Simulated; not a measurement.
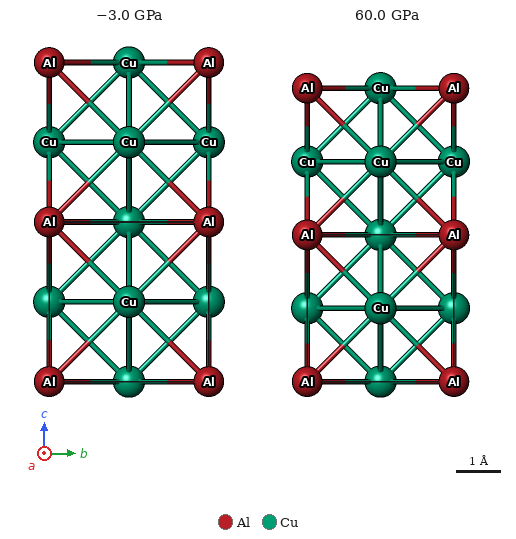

Solid AlCu₃ (set up in Pm-3m), relaxed (cell and atoms) at several target pressures. The picture shows the first and the last member. A ball-and-stick model of the cell of the calculation, repeated 1 × 1 × 2 with one cell outlined, seen along the a axis.

Computed with an electronic-structure code: DFT r2SCAN, scalar-relativistic, plane waves, PAW. Settings: plane-wave cutoff 500 eV; k-point mesh 12 × 12 × 12; occupations gaussian; smearing width 0.1 eV; no spin polarisation; cell and atoms relaxed; force threshold 0.008 eV/Å.

| pressure (GPa) | volume (Å³/atom) | a (Å) |
| --- | --- | --- |
| −3.0 | 12.330 | 3.667 |
| 0.0 | 12.075 | 3.642 |
| 3.0 | 11.848 | 3.619 |
| 8.0 | 11.518 | 3.585 |
| 15.0 | 11.127 | 3.544 |
| 30.0 | ? | ? |
| 60.0 | 9.580 | 3.371 |

Fill in the missing row.

Answer. Murnaghan's form V = V₀(1 + B′P/B₀)^(−1/B′), with V₀ = 12.075 Å³ from the row at zero pressure, fits the other rows with B₀ = 153 GPa and B′ = 4.22 (largest miss 0.005 Å³). At 30.0 GPa it gives 12.075 × (1 + 4.22 × 30.0/153)^(−1/4.22) = 10.467 Å³ per atom. The calculation gives 10.475 Å³/atom (a = 3.473 Å). The estimate is 0.008 Å³/atom too low. From the first member to the last: Al–Cu 2.593 → 2.384 Å, Cu–Cu 2.593 → 2.384 Å.

The whole series:

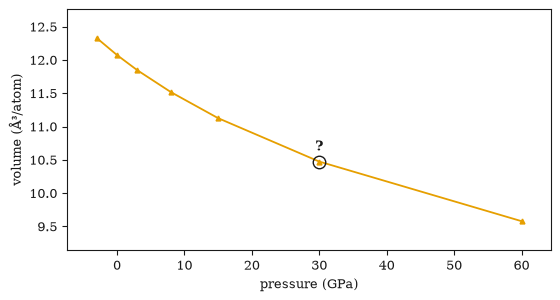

Whether another phase lies lower wasn't checked.

Time and hardware: 7 of the runs behind this (inputs of 4 atoms) took 69 to 90 s of wall time each (median 81 s), on one thread of Arm Neoverse V1. Of these: r2SCAN cell relaxation, 90 s. Launch command: `dft run input.yaml --threads 1 --pin off --max-ram 2560MiB --backend cpu --events-out ev --progress --plain --runs-dir out`. The hosts were shared, so the times are rough. The program was a development build.
